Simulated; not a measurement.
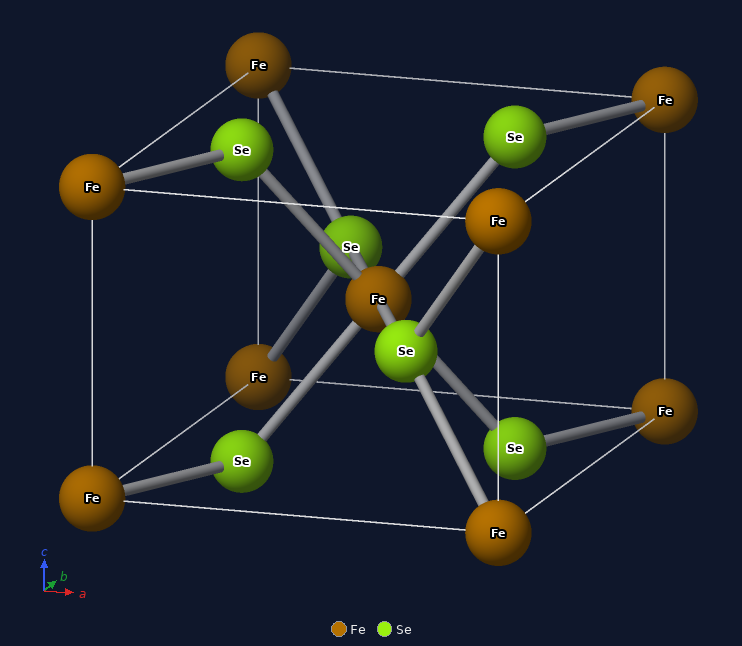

The figure gives a ball-and-stick picture of the atoms, viewed slightly off an axis. Atoms at the boundary of the conventional unit cell (the box) are drawn once for each face, edge or corner they touch. Cell: a = 4.80 Å, b = 5.78 Å, c = 3.60 Å, α = 90.00°, β = 90.00°, γ = 90.00°.

The structure comes from a measured structure from the Crystallography Open Database. Earlier steps of the study may have refined or changed the cell and positions. The program was used for an electronic-structure calculation on it.

What can be read from this drawing?

Its composition is FeSe2. The symmetry is that of Pnnm (No. 58), on a primitive orthorhombic lattice. Atoms per cell: 6 (2 Fe, 4 Se). The neighbours of Fe are six Se in a distorted octahedral arrangement at about 2.4 Å. The neighbours of Se are three Fe and one Se in a distorted tetrahedral arrangement (about 2.4 Å to Fe, 2.6 Å to Se). The bonds build a three-dimensional framework.

Run with an electronic-structure code, DFT LDA, scalar-relativistic, plane waves, PAW and these settings: plane waves up to 420 eV, the zone sampled with 8×6×10 points, Gaussian smearing of 0.02 eV, no spin polarisation (a spin-restricted run, not always the ground state).

Predict the gap.

A semiconductor at this level, with a gap of 0.22 eV, indirect.

Predict the Bader charges.

Fe +0.44 e; Se -0.22 e.

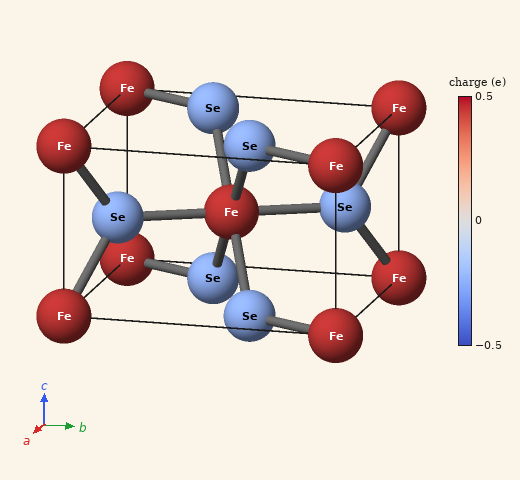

The atoms coloured by those charges. The run's cell of 6 atoms is drawn.

Has the structure come to rest?

No. The largest force is 0.17 eV/Å, on Se. The pressure is -9.1 GPa, so the cell would contract.

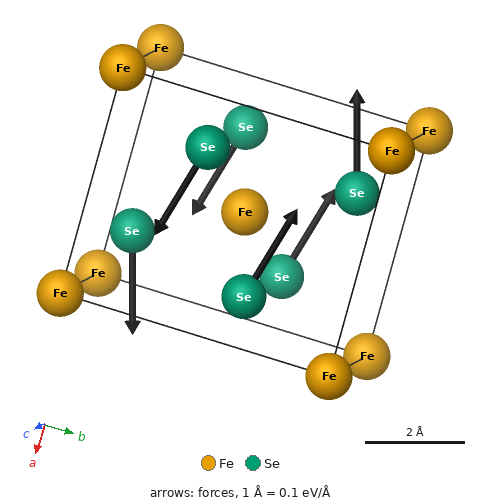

The forces as arrows. The run's cell of 6 atoms is drawn.

Timing: the LDA single point behind this (6 atoms in its input) took 7.2 min (wall time) on one thread of Intel Xeon at 2.5 GHz (Skylake/Cascade Lake), with a peak memory of 1.2 GiB. Command: `dft run input.yaml --threads 1 --pin off --max-ram 2560MiB --backend cpu --events-out ev --progress --plain --runs-dir out`. The host was shared, and the program was a development build.
